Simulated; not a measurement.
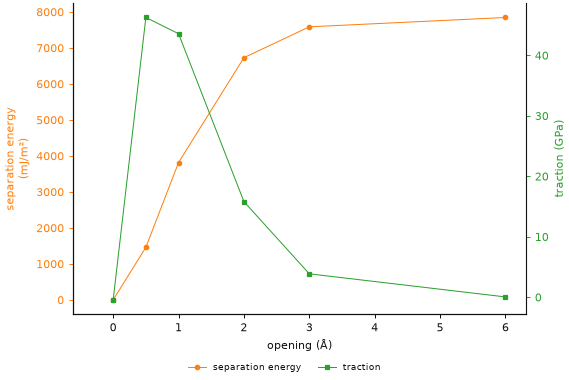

The plot gives the computed separation energy and traction against opening for Al₃Ru₂, space group I4/mmm (No. 139).

Structure:
```yaml
crystal:
  lattice:
    - [-3.07731, 0.00000, 0.00000]
    - [0.00000, -3.07731, 0.00000]
    - [0.00000, 0.00000, 14.27432]
  atoms:
    - { symbol: Al, position: [0.50000, 0.50000, 0.14990] }
    - { symbol: Al, position: [0.00000, 0.00000, 0.64990] }
    - { symbol: Al, position: [0.50000, 0.50000, 0.95605] }
    - { symbol: Al, position: [0.00000, 0.00000, 0.45605] }
    - { symbol: Al, position: [0.00000, 0.00000, 0.84375] }
    - { symbol: Al, position: [0.50000, 0.50000, 0.34375] }
    - { symbol: Ru, position: [0.50000, 0.50000, 0.75582] }
    - { symbol: Ru, position: [0.00000, 0.00000, 0.25582] }
    - { symbol: Ru, position: [0.50000, 0.50000, 0.54398] }
    - { symbol: Ru, position: [0.00000, 0.00000, 0.04398] }
```

How it was computed, with an electronic-structure code: rigid opening of a crystal across a plane by lengthening cell vector c along the normal, one cut a cell, unrelaxed, by plane-wave density functional theory with PAW datasets, free energies less that of the undisturbed cell; scalar-relativistic. Level: r2SCAN, no spin polarisation.

| setting | value |
| --- | --- |
| wave cutoff | 500 eV |
| k mesh | 15×15×4 |
| occupations | Gaussian |
| smearing width | 0.15 eV |
| k shift | (0, 0, 0) (mesh steps) |
| start | relaxed |
| height of the cut | 0 (fraction of cell vector c) |

The point at opening −0.3 Å is left out of the plot. What does the calculation give there?

```json
{"opening (Å)": "-0.3", "separation energy (mJ/m²)": "1050.9", "traction (GPa)": "-78"}
```

Time and hardware: 7 of the runs behind this (r2SCAN single point; inputs of 10 atoms) needed 37 to 77 s of wall time each (median 71 s), on 2 threads of Arm Neoverse V2. Launch command: `dft run input.yaml --threads 2 --pin off --max-ram 5120MiB --backend cpu --events-out ev --progress --plain --runs-dir out`. The hosts were shared with other jobs. The program was a development build.
